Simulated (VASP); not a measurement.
The cell below is HoSb in space group Fm-3m. Origin of the cell: an entry of the Crystallography Open Database, as set up for an electronic-structure calculation.

```yaml
crystal:
  lattice:
    - [6.13000, 0.00000, 0.00000]
    - [0.00000, 6.13000, 0.00000]
    - [0.00000, 0.00000, 6.13000]
  atoms:
    - { symbol: Ho, position: [0.00000, 0.00000, 0.00000] }
    - { symbol: Sb, position: [0.50000, 0.00000, 0.00000] }
    - { symbol: Ho, position: [0.00000, 0.50000, 0.50000] }
    - { symbol: Sb, position: [0.50000, 0.50000, 0.50000] }
    - { symbol: Ho, position: [0.50000, 0.00000, 0.50000] }
    - { symbol: Sb, position: [0.00000, 0.00000, 0.50000] }
    - { symbol: Ho, position: [0.50000, 0.50000, 0.00000] }
    - { symbol: Sb, position: [0.00000, 0.50000, 0.00000] }
```

The atoms' radii are covalent radii (Cordero): Ho 1.92 Å, Sb 1.39 Å.

Q: Find the largest hole by geometry, and further ones that a grid search gives (radius above 0.15 Å; smaller ones may be missed, and maxima closer than 0.25 Å are merged).

A:
```tsv
hole	site	x, y, z	radius (Å)	nearest atoms	shape
V1	8c	0.250, 0.250, 0.250	0.73	4 Ho	tetrahedral
```

Nearest atoms are those whose sphere lies within 0.15 Å of the hole's sphere; in brackets, those within 0.5 Å. The largest sphere that fits anywhere has a diameter of 1.47 Å; the largest that can travel through the crystal, about 0.6 Å.

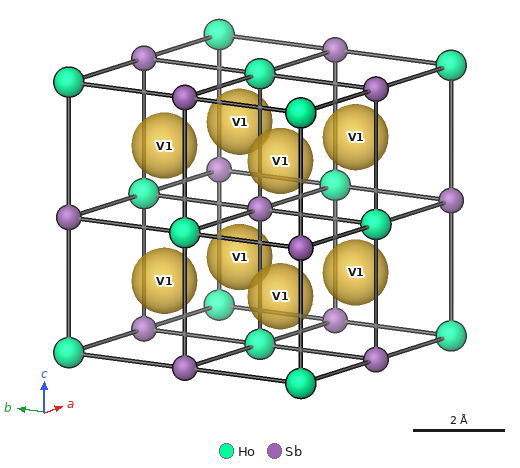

Translucent spheres (V1) fill the 1 hole listed first by a grid search for holes with a radius above 0.15 Å (the largest is sure; smaller ones may be missed, and maxima closer than 0.25 Å are merged) at their true size; atoms are drawn smaller than their model radii. View from a free direction.

Cost: the PBE single point behind this (2 atoms in its input) took 2.7 min of wall time on one MPI rank of Intel Xeon Platinum 8488C (Sapphire Rapids). Launch command: `mpirun -np 1 vasp_std > vasp.out`. The host was shared, so the time is rough.
